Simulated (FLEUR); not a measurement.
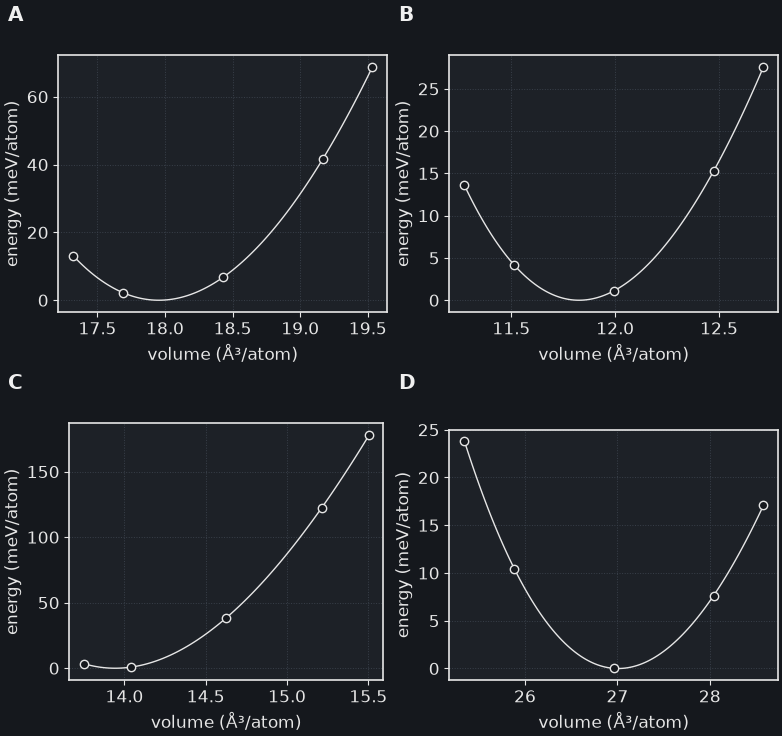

Each panel shows the energy against volume for one of these solids: Cu, Cmcm (No. 63); Ir, P6_3/mmc (No. 194); Nb, Im-3m (No. 229); Sb, I4/mmm (No. 139).

Calculation (FLEUR MaX-R8.1 (later development tree)): all-electron LAPW DFT, no spin polarisation; energies at scaled volumes of the given cell, shape and fractions fixed, counted from the fit's minimum, third-order Birch-Murnaghan fit. Level: SCAN.

Which panel belongs to which solid?

Answer. A is Nb (energy from 2.20 meV/atom to 68.74 meV/atom, V0 17.95 Å³/atom, B0 179 GPa); B is Cu (energy from 1.10 meV/atom to 27.55 meV/atom, V0 11.83 Å³/atom, B0 154 GPa); C is Ir (energy from 1 meV/atom to 178 meV/atom, V0 13.94 Å³/atom, B0 406 GPa); D is Sb (energy from 0.02 meV/atom to 23.81 meV/atom, V0 27.01 Å³/atom, B0 66.3 GPa).

For Cu, limits of the calculation: the atomic fractions, and in a volume scan the shape, are frozen while scaling, which makes layered, chain and framework solids too stiff.

For Ir, limits of the calculation: the atomic fractions, and in a volume scan the shape, are frozen while scaling, which makes layered, chain and framework solids too stiff.

For Sb, limits of the calculation: the atomic fractions, and in a volume scan the shape, are frozen while scaling, which makes layered, chain and framework solids too stiff.
